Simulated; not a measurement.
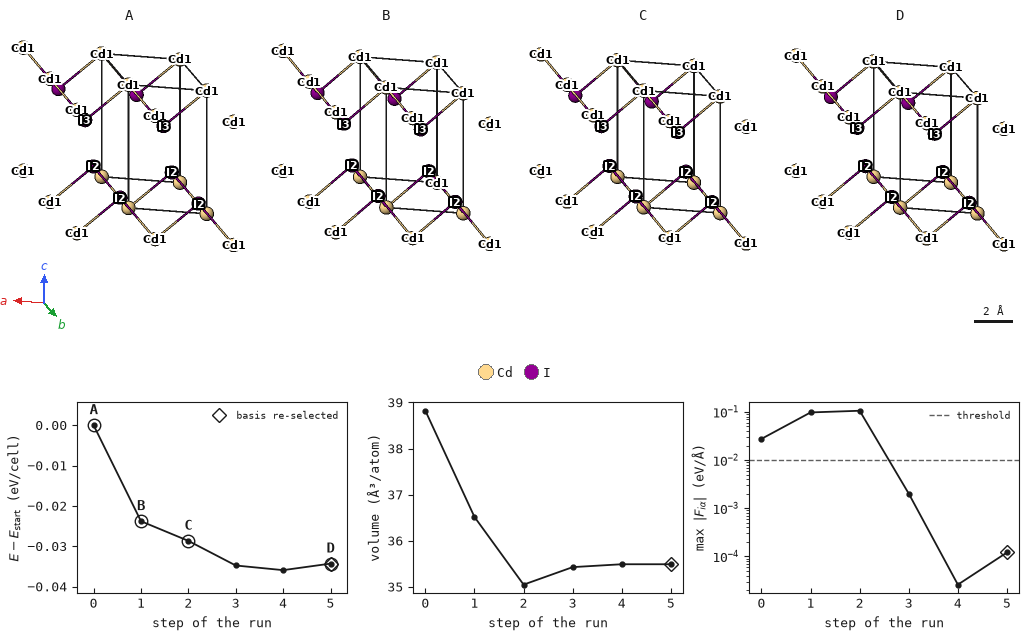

Frames of a relaxation of a crystal of CdI2 (set up in P-3m1), marked on the history of the run. A ball-and-stick model of the cell of the calculation, repeated 2 × 2 × 1 with one cell outlined, seen from a free direction.

All numbers below come from DFT PBE+D3(BJ), scalar-relativistic, plane waves, PAW. (plane-wave cutoff 420 eV; k-point mesh 9 × 9 × 4; occupations gaussian; smearing width 0.02 eV; no spin polarisation; cell and atoms relaxed; force threshold 0.01 eV/Å; at most 80 steps)

Question: Describe the path.

Answer: The largest moves relative to the cell, 0.12 Å, are those of I2 and I3. I2 goes along +c. Cd stays in place. Cell: a = b 4.291 → 4.240 Å (−1.2 %), c 7.304 → 6.838 Å (−6.4 %). Volume −8.6 %. Some distances before and after: Cd1–I2 3.017 → 2.998 Å. The space group stays P-3m1 (No. 164). Over 4 accepted moves (5 points after the start) the energy falls by 34.3 meV per cell of the calculation. Largest force component: 0.028 eV/Å at the start, 0.00012 eV/Å at the end. Pressure: −0.77 GPa at the start and −0.01 GPa at the end. The SCF was repeated once at an unchanged geometry on a basis and grid sized afresh for the cell, which shifted the energy by 1.6 meV per cell of the calculation at most. From step 0 to 1: I atoms move most (0.09 Å), volume −5.9 %, energy −23.8 meV per cell of the calculation. From step 1 to 2: volume −4.0 %, energy −4.9 meV per cell of the calculation. From step 2 to 5: I atoms move most (0.02 Å), volume +1.3 %, energy −5.6 meV per cell of the calculation.

```
step  E − E(0), meV/atom  largest force component, eV/Å  pressure, GPa  volume, Å³/atom                      note
   0                0.00                         0.0276          -0.77           38.821                          
   1               -7.93                         0.0976          -0.45           36.516                          
   2               -9.55                         0.1057           0.71           35.048                          
   3              -11.59                         0.0020           0.12           35.428                          
   4              -11.97                         0.0000           0.00           35.490                          
   5              -11.43                         0.0001          -0.01           35.490  same geometry, new basis
```

The PBE+D3(BJ) cell relaxation behind this (3 atoms in its input) took 57 s of wall time on one thread of Arm Neoverse V1, with a peak memory of 0.44 GiB. Command: `dft run input.yaml --threads 1 --pin off --max-ram 2048MiB --backend cpu --events-out ev --progress --plain --runs-dir out`. The host was shared, so the time is rough. The program was a development build.
